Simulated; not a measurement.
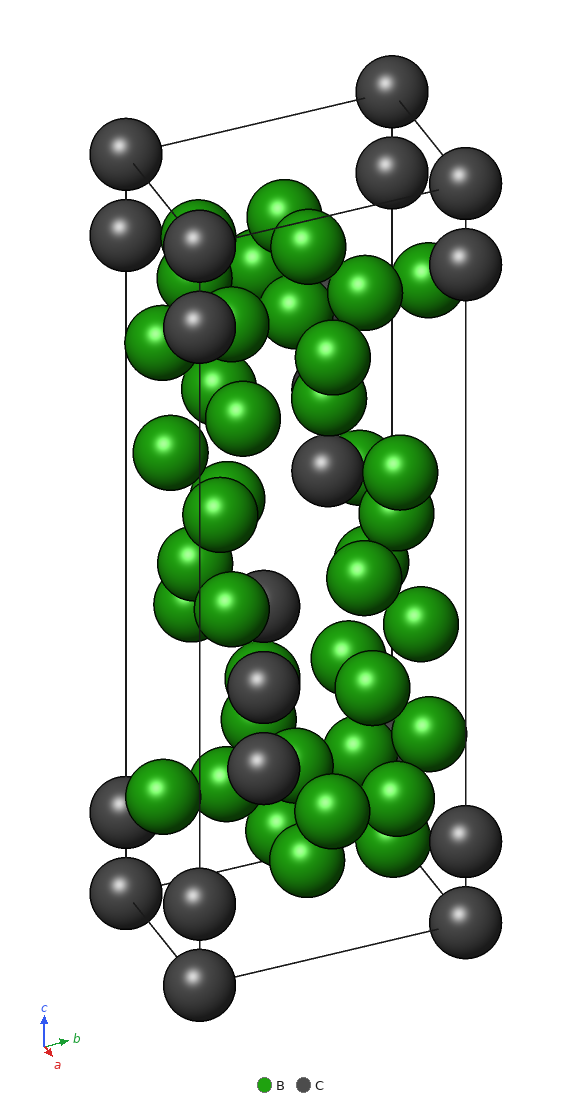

View slightly off an axis, drawn as a spheres-only model. Lines trace the edges of the conventional unit cell.

B₄C, space group R-3m (No. 166), a = 5.633 Å, b = 5.633 Å, c = 12.075 Å, α = 90.00°, β = 90.00°, γ = 120.00°. The model was built from a structure listed in the Materials Project. Earlier steps of the study may have refined or changed the cell and positions. It was the input of a calculation with the program.

This one geometry was computed with an electronic-structure code (DFT, plane waves, PAW) at four levels of theory: HSE06, r2SCAN, PBE and PBE0. It was relaxed beforehand with r2SCAN.

> Which level gives the highest pressure at this volume, and what does that say about its equilibrium volume?

Highest: PBE (1.8 GPa), which points to the largest equilibrium volume. Lowest, with the smallest volume: HSE06 (-2.0 GPa) and PBE0 (-2.1 GPa). Levels within 0.5 GPa of each other can't be told apart.

> How does the band gap change with the level of theory?

PBE: a gap of 1.57 eV, indirect, though the smallest direct gap is only 9 meV larger; r2SCAN: a gap of 1.78 eV, indirect; HSE06: a gap of 2.52 eV, indirect; PBE0: a gap of 3.24 eV, indirect.

> Collect the results in a table.

| level | cutoff (eV) | k-mesh of the run's cell | gap (eV) | pressure (GPa) |
| --- | --- | --- | --- | --- |
| HSE06 | 420 | 4×4×4 | 2.52 | -2.0 |
| r2SCAN | 500 | 6×6×6 | 1.78 | 0.0 |
| PBE | 420 | 6×6×6 | 1.57 | 1.8 |
| PBE0 | 420 | 4×4×4 | 3.24 | -2.1 |

Gaps are taken on the k-mesh, the band path or extra points of each run.

Wall time of the runs with 15 atoms in the input: PBE band structure, 13 s; r2SCAN single point, 16 s; PBE0 single point, 57 s; HSE06 single point, 57 s. They ran on one NVIDIA H100 GPU, with 2 threads of AMD EPYC 7R13 (Zen 3). This isn't a like-for-like benchmark. The hosts were shared, and the program was a development build.
